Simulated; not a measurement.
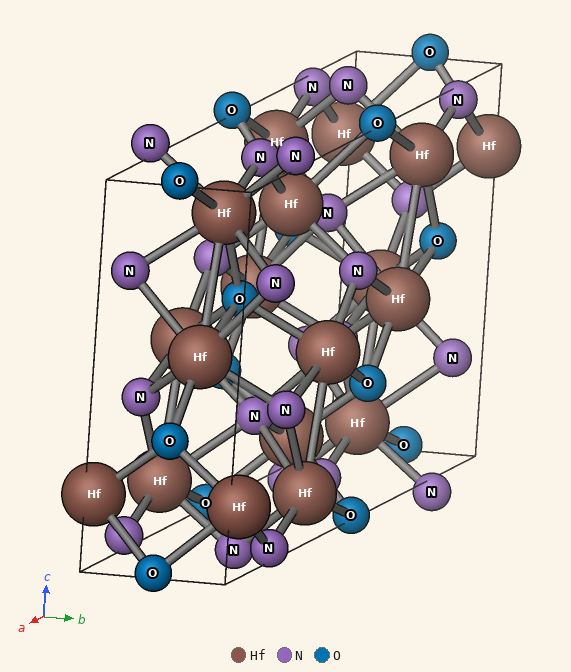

Shown here is a ball-and-stick view of the crystal, taken slightly off an axis. The parallelepiped is the conventional unit cell.

Hf$_{2}$N$_{2}$O, space group Cm (No. 8), a = 13.64 Å, b = 3.27 Å, c = 8.19 Å, α = 90.00°, β = 100.10°, γ = 90.00°.

Results below were computed with DFT PBEsol, scalar-relativistic, plane waves, PAW; the settings were a basis cut at 420 eV, k-points about 0.25 Å⁻¹ apart, Gaussian smearing of 0.02 eV, no spin polarisation.

> What is the electronic character?

A semiconductor at this level, with a gap of 1.81 eV on the k-mesh (the true edges may lie between mesh points, so the gap can be somewhat smaller).

> Which way would the volume go on relaxing?

The computed pressure is -5.1 GPa (stretched: it would shrink).

The structure comes from a structure listed in the Materials Project. Earlier steps of the study may have refined or changed the cell and positions. It was the input of a calculation with the program.

At this level of theory the cell isn't at rest (stretched, at -5 GPa), so its distances can differ from those at equilibrium, the more so the softer the solid.

The PBEsol single point behind this (15 atoms in its input) needed 88 s (wall time) on 4 threads of Arm Neoverse V1, with a peak memory of 1.5 GiB. Command: `dft run input.yaml --threads 4 --pin off --max-ram 7168MiB --backend cpu --events-out ev --progress --plain --runs-dir out`. The host was shared, so the time is rough. The program was a development build.
